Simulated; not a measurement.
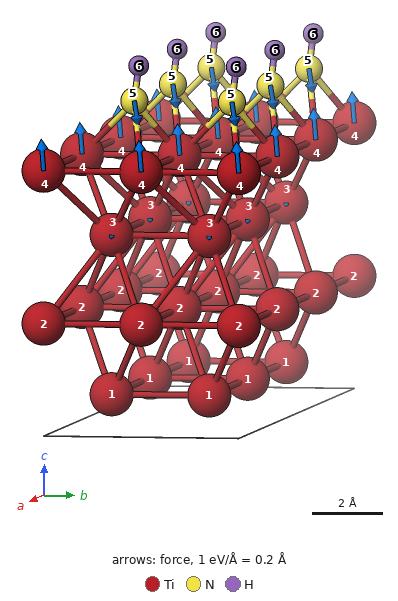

Starting geometry of a slab of composition Ti4HN (cut from the Im-3m phase) with the computed forces as blue arrows. Style: ball-and-stick. Shown: the 3 × 2 repeat of the cell, outlined in the plane, without the vacuum, slightly off an axis.

Case: NH put at a hollow Ti-Ti-Ti site. The slab is the (1 1 0) face of Ti with NH on it. 2 atoms are held fixed.

Theory: DFT r2SCAN, scalar-relativistic, plane waves, PAW. Set-up: plane-wave cutoff 500 eV; k-point mesh 11 × 11 × 1; occupations gaussian; smearing width 0.1 eV; no spin polarisation; dipole correction; atoms relaxed in a fixed cell; force threshold 0.03 eV/Å; at most 70 steps.

> Is this structure relaxed? If not, where do the atoms go?

It isn't relaxed: the largest force vector, on Ti4, is 4.79 eV/Å. The final displacements follow the starting forces only in part (cosine between the two patterns 0.44). The energy falls by 2.777 eV per cell of the calculation in 10 geometry steps. Largest force component left free by the constraints: 4.8 eV/Å at the start, 0.0083 eV/Å at the end. The largest move is that of H6, 0.88 Å at 48° to the normal (−c side). Largest moves by element: H 0.88 Å, N 0.67 Å, Ti 0.42 Å. The cell stays as it was. Near-neighbour distances that change, for instance: Ti4–N5 3.525 → 2.978 Å, Ti4–N5 (another image) 2.502 → 1.966 Å, Ti3–Ti4 3.119 → 3.567 Å, Ti2–Ti3 3.304 → 2.944 Å. Among the angles between lasting bonds that change: Ti4–N5–Ti4 81.1° → 111.6°, Ti4–N5–H6 141.5° → 117.1°, Ti4–N5–Ti4 71.4° → 89.4°.

Limits of the set-up: the periodic images lie only 2.8 Å apart, so the values are limited by the cell's size.

Run time: the r2SCAN relaxation behind this (6 atoms in its input) took 5.1 min of wall time on 4 threads of Arm Neoverse V1, with a peak memory of 1.3 GiB. Command: `dft run input.yaml --threads 4 --pin off --max-ram 10240MiB --backend cpu --events-out ev --progress --plain --runs-dir out`. The host was shared with other jobs. The program was a development build.
